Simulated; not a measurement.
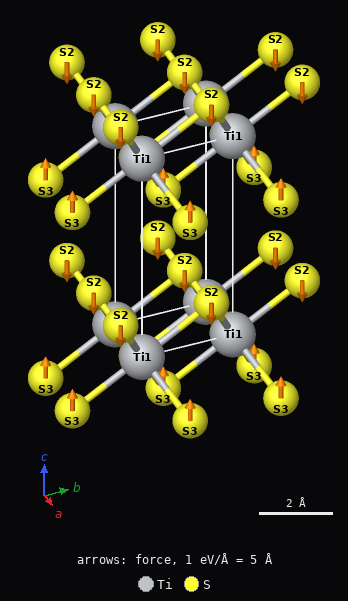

Starting geometry of solid TiS2 (set up in P-3m1) with the computed forces as orange arrows. A ball-and-stick model of the cell of the calculation, seen slightly off an axis.

These are results of an electronic-structure code, DFT PBE+D3(BJ), scalar-relativistic, plane waves, PAW, not measurements.

The input:
```yaml
crystal:
  lattice:
    - [3.4120005726, 0.0, 0.0]
    - [-1.7060002863, 2.9548791736, 0.0]
    - [0.0, 0.0, 5.695]
  atoms:
    - { symbol: Ti, position: [0.0, 0.0, 0.0] }
    - { symbol: S, position: [0.3333333333, 0.6666666667, 0.25] }
    - { symbol: S, position: [0.6666666667, 0.3333333333, 0.75] }
basis:
  ecutwfc: 420
kpoints:
  mp_grid: { grid: [12, 12, 8] }
hamiltonian:
  xc: pbe
  dispersion: d3bj
scf:
  occupations: { method: gaussian, width: 0.1 }
output:
  forces: true
  stress: true
  eigenvalues: true
relax:
  adjacent_minimum: "off"
  f_tol: 0.005
  max_steps: 80
  cell: { stress_tol: 0.05 }
```

Run as
```bash
dft run input.yaml --threads 1 --pin off --max-ram 2560MiB --backend cpu --events-out ev --progress --plain --runs-dir out
```

Q: Is this structure relaxed? If not, where do the atoms go?

A: It isn't relaxed: the largest force vector, on S atoms, is 0.13 eV/Å. Measured relative to the changing cell, the final displacements run against the starting forces (cosine between the two patterns −1.00). After 4 accepted moves (5 points after the start) the energy has fallen by 8.5 meV per atom. The largest force component goes from 0.13 to 0.00056 eV/Å. The pressure goes from −2.92 to 0.00 GPa. At 1 point the geometry stayed and the basis and grid were re-selected for the new cell (energy shift of 0.1 meV per atom at most each time). The largest moves relative to the cell, 0.048 Å, are those of S2 and S3. S3 goes along −c. Ti stays in place. The drawn cell changes as follows: a = b 3.412 → 3.359 Å (−1.6 %), c 5.695 → 5.524 Å (−3.0 %); the volume changes by −6.0 %. Near-neighbour distances that change, for instance: Ti1–S2 2.431 → 2.409 Å. The space group stays P-3m1 (No. 164). Cost: 38 s on 1 thread of Arm Neoverse V2, with other jobs on the host, peak memory 0.47 GiB.
